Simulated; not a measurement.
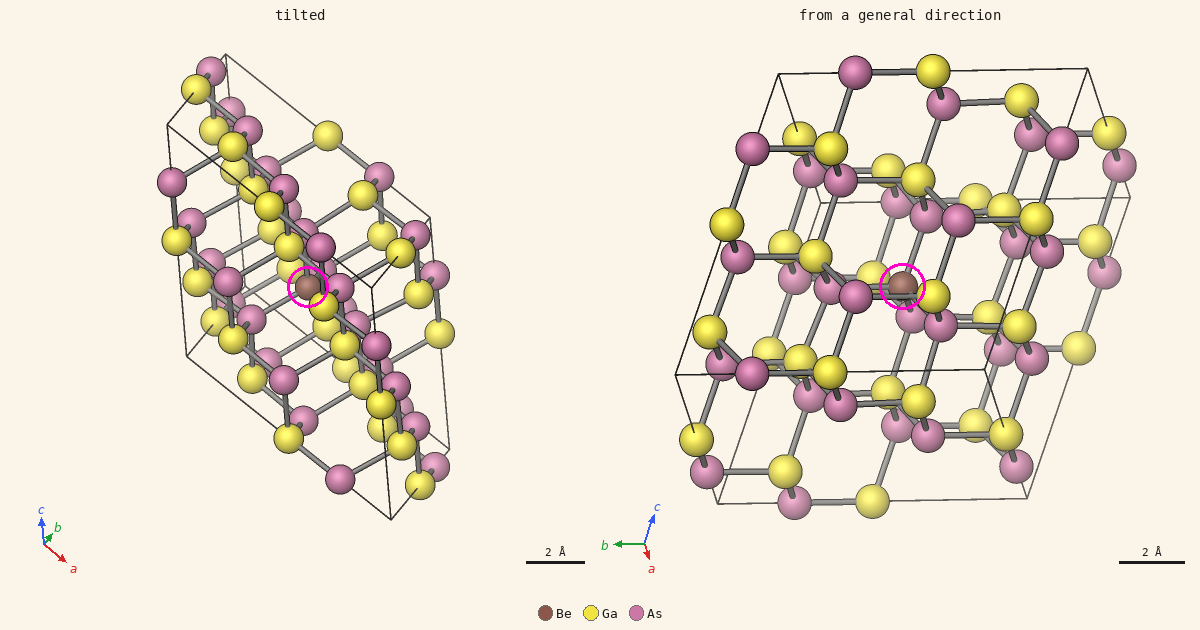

The structure above is drawn in ball-and-stick style and viewed slightly off an axis and from a general direction. The wireframe shows the supercell. The host is GaAs, in a cell of 32 sites, and the cell is neutral. A ring marks the defect's site.

Q: How does this supercell depart from the perfect host?

A: Beryllium on a gallium site (a substitutional impurity). It is bonded to four As in a tetrahedral arrangement at about 2.3 Å.

Level of theory and settings: DFT PBEsol, scalar-relativistic, plane waves, PAW, plane-wave cutoff 420 eV, the zone sampled with 3×3×3 points, Gaussian smearing of 0.02 eV, collinear spins.

Q: Does the defective cell carry a moment?

A: No net moment in this solution.

The atoms were relaxed in the host's cell with DFT PBEsol, scalar-relativistic, plane waves, PAW.

The PBEsol relaxation behind this (32 atoms in its input) needed 17 min of wall time on 4 threads of Intel Xeon at 2.7 GHz, with a peak memory of 5.9 GiB. The machine was shared, and the program was a development build.
